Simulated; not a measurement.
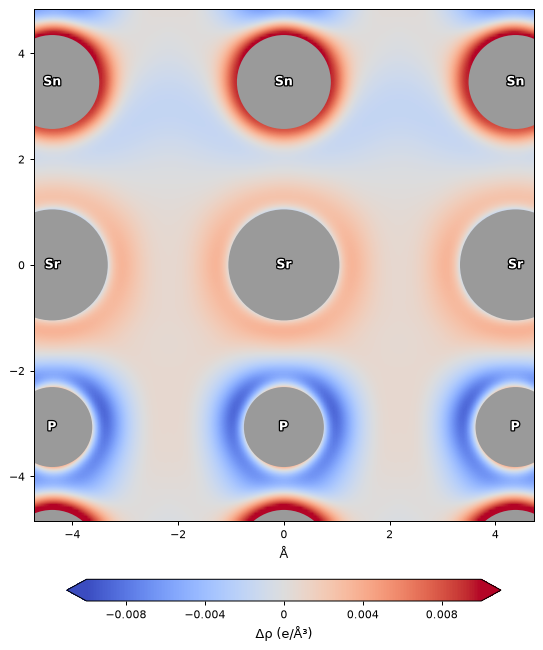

SrSnP: difference of two self-consistent densities at the same geometry, ρ(LDA) − ρ(PBE), on the (100) plane of the conventional cell. Grey discs cover the cores, where the PAW densities can't be compared. Cores are masked to 1.0 Å (Sr), 0.9 Å (Sn) and 0.8 Å (P).

Space group P4/nmm. The cell comes from a database of computed structures, not from a measurement.

Both runs: unnamed code, scalar-relativistic, plane waves and PAW, same cutoff, k-points and PAW files (made with PBE).

```
Sr Sn P
1.0
     4.38119    0.00000    0.00000
     0.00000    4.38119    0.00000
     0.00000    0.00000    8.98224
Sr Sn P
2 2 2
Direct
  0.00000 0.50000 0.66746
  0.50000 0.00000 0.33254
  0.50000 0.00000 0.94737
  0.00000 0.50000 0.05263
  0.00000 0.50000 0.32606
  0.50000 0.00000 0.67394
```

**How does the change of level move the electrons?**

Against PBE, and outside the masked cores, the largest gain lies at the edge of the masked core of Sn, and the largest loss, 0.009 e/Å³, lies 1.0 Å from a phosphorus nucleus.
Bader charges are Sr +1.40, Sn +0.06 and P −1.46 e with PBE and Sr +1.35, Sn +0.04 and P −1.39 e with LDA.
At this volume the pressure is 1 GPa with PBE and −3 GPa with LDA.

Run times: 47 s (LDA) and 52 s (base cell), on 2 threads of Arm Neoverse N1, on a shared host.
